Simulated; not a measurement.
```cif
data_structure
_symmetry_space_group_name_H-M 'P 1'
_symmetry_Int_Tables_number 1
_cell_length_a 2.7691
_cell_length_b 2.7691
_cell_length_c 18.4198
_cell_angle_alpha 90.000
_cell_angle_beta 90.000
_cell_angle_gamma 120.000
_cell_volume 122.32
loop_
_atom_site_label
_atom_site_type_symbol
_atom_site_fract_x
_atom_site_fract_y
_atom_site_fract_z
_atom_site_occupancy
Co1 Co 0.33333 0.66667 0.16667 1
Co2 Co 0.00000 0.00000 0.50000 1
Co3 Co 0.66667 0.33333 0.83333 1
Pt1 Pt 0.00000 0.00000 0.00000 1
Pt2 Pt 0.66667 0.33333 0.33333 1
Pt3 Pt 0.33333 0.66667 0.66667 1
O1 O 0.66667 0.33333 0.22099 1
O2 O 0.33333 0.66667 0.55432 1
O3 O 0.00000 0.00000 0.88765 1
O4 O 0.00000 0.00000 0.11235 1
O5 O 0.66667 0.33333 0.44568 1
O6 O 0.33333 0.66667 0.77901 1
```

Space group R-3m; a structure from a database of computed crystals, not necessarily the ambient phase; changed on purpose from its base cell (strain -0.030 along x and y, +0.030 along z, atoms carried along); not relaxed (largest force 0.6 eV/Å); computed pressure about 6 GPa in this cell; computed without spin polarisation.

Computed with DFT PBE, scalar-relativistic, plane waves, PAW.

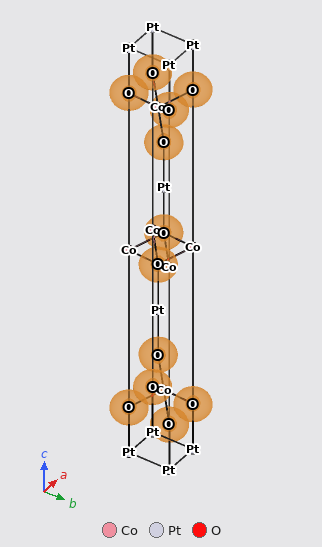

CoPtO2. Isosurface of the electron localisation function at 0.65 (orange), seen at an oblique angle. Only the valence region is drawn (cores and ρ < 0.01 e/Å³ removed). Sticks mark near contacts.

**Identify the bonds, lone pairs and shells in this picture.**

At this value the surface marks out six regions wrapped around O (the valence shell of each), counted in one cell of 12 atoms. Regions shared between cells count once.

Values along the shortest contacts:
Co–O (1.89 Å): the ELF peaks at about 0.85 in the valence shell of O, 0.6 Å from its nucleus, and is about 0.20 at the midpoint (no localised pair shows between them). Pt–O (2.07 Å): the ELF peaks at about 0.85 in the valence shell of O, 0.6 Å from its nucleus, and is about 0.15 at the midpoint.

**Does the calculation give a band gap?**

It has no gap at the Fermi level in this calculation; for some compounds with open d or f shells that is a failure of the functional, or of the magnetic order tried, and not a property.

The PBE single point behind this (4 atoms in its input) took 60 s on 2 threads of Intel Xeon at 2.5 GHz (Skylake/Cascade Lake), with a peak memory of 0.76 GiB. Command: `dft run input.yaml --threads 2 --pin off --max-ram 5120MiB --backend cpu --events-out ev --progress --plain --runs-dir out`. The host was shared, and the program was a development build.
